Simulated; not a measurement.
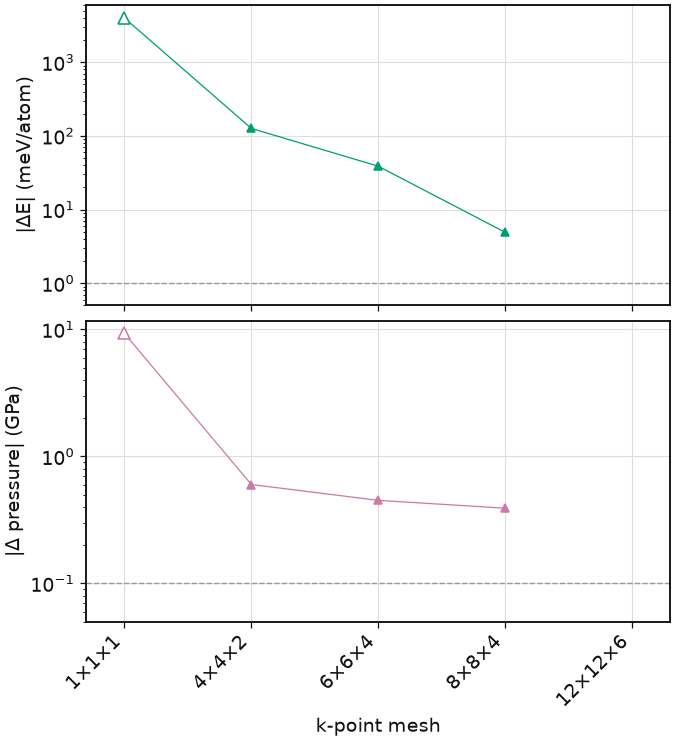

Convergence test: the k-point mesh is varied and all else is held.
Au (P-1, 2 atoms in the cell); DFT PBE, scalar-relativistic, plane waves, PAW; cutoff 420 eV, Gaussian smearing of 0.1 eV.
ΔE is the free energy less its value at the densest setting, 12×12×6.
Dashed lines or grey bands mark the tolerance: 1 meV/atom and 0.1 GPa.
On logarithmic panels, open markers lie below the reference value and filled ones above.
The atoms sit off their equilibrium sites.

From which setting is the free energy converged to 1 meV/atom?

The free energy at the last setting but one, 8×8×4, is still more than 1 meV/atom from the densest setting's value, so the scan doesn't show it converged. It is off by 4000 meV/atom at 1×1×1, 39 meV/atom at 6×6×4 and 4.9 meV/atom at 8×8×4 (on both sides of it). The system is metallic at this level, and the Fermi surface makes the k-point sum converge slowly and unevenly.

How does the pressure behave (tolerance 0.1 GPa)?

The pressure at the last setting but one, 8×8×4, is still more than 0.1 GPa from the densest setting's value, so the scan doesn't show it converged. It is off by 9.3 GPa at 1×1×1, 0.45 GPa at 6×6×4 and 0.39 GPa at 8×8×4 (on both sides of it).

Run times: 5 timed runs behind this (PBE single point; inputs of 2 atoms) took 0.36 to 4 s of wall time each (median 1.1 s), on 2 threads (processor not recorded). The program was a development build.
